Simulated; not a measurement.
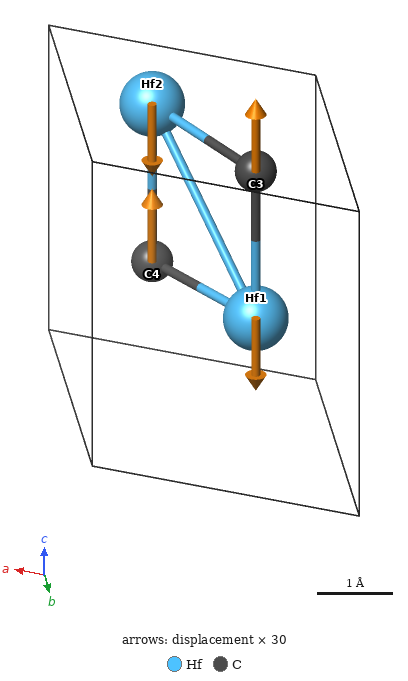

A relaxation of solid HfC (a generated structure, set up in P6_3mc). The starting structure is drawn; orange arrows show the displacements (the part carried along by the change of the cell is left out), magnified 30 times.

A ball-and-stick model of the cell of the calculation, seen from a free direction.

Case: Si → Hf on all its sites, cell and atoms relaxed.

Computed with DFT r2SCAN, scalar-relativistic, plane waves, PAW.

Input
```yaml
crystal:
  lattice:
    - [3.8322690023, 0.0, 0.0]
    - [-1.9161345012, 3.3188423101, 0.0]
    - [0.0, 0.0, 4.6499174167]
  atoms:
    - { symbol: Hf, position: [0.3333333333, 0.6666666667, 0.4459775374] }
    - { symbol: Hf, position: [0.6666666667, 0.3333333333, 0.9459775374] }
    - { symbol: C, position: [0.3333333333, 0.6666666667, 0.9290224626] }
    - { symbol: C, position: [0.6666666667, 0.3333333333, 0.4290224626] }
basis:
  ecutwfc: 500
kpoints:
  mp_grid: { grid: [12, 12, 10] }
hamiltonian:
  xc: r2scan
scf:
  occupations: { method: gaussian, width: 0.1 }
output:
  forces: true
  stress: true
  eigenvalues: true
  write_density: true
  write_potential: true
  elf: true
  volumetric_format: npy
relax:
  adjacent_minimum: "off"
  f_tol: 0.01
  max_steps: 60
  cell: { stress_tol: 0.1 }
```

Run as
```bash
dft run input.yaml --threads 1 --pin off --max-ram 2560MiB --backend cpu --events-out ev --progress --plain --runs-dir out
```

> What did the optimiser do to the structure, and how much energy did it gain?

Over 4 accepted moves (6 points after the start) the energy falls by 8.1 meV per cell of the calculation. The largest force component goes from 0.13 to 0.0025 eV/Å. The pressure goes from 0.01 to 0.01 GPa. The line search rejected the trial step at point 2 of the run, counted from 0. At 1 point the geometry stayed and the basis and grid were re-selected for the new cell (energy shift of less than 0.05 meV per cell of the calculation at most each time). The largest moves relative to the cell, 0.037 Å, are those of Hf1, Hf2, C3 and C4. C4 goes along +c. By element the largest moves are C 0.037 Å, Hf 0.037 Å. Cell: a = b 3.832 → 3.840 Å (+0.2 %), c 4.650 → 4.628 Å (−0.5 %). Volume −0.1 %. Among the contacts that change: Hf1–C3 2.404 → 2.318 Å, Hf1–C3 (another image) 2.246 → 2.309 Å, Hf1–Hf2 3.209 → 3.204 Å. The space group (tolerance 0.01 Å) goes from P6_3mc (No. 186) to P6_3/mmc (No. 194).

Run time: the r2SCAN cell relaxation behind this (4 atoms in its input) took 7 min of wall time on one thread of virtual AMD Turin (Zen 5), with a peak memory of 0.7 GiB. The host was shared, and the program was a development build.
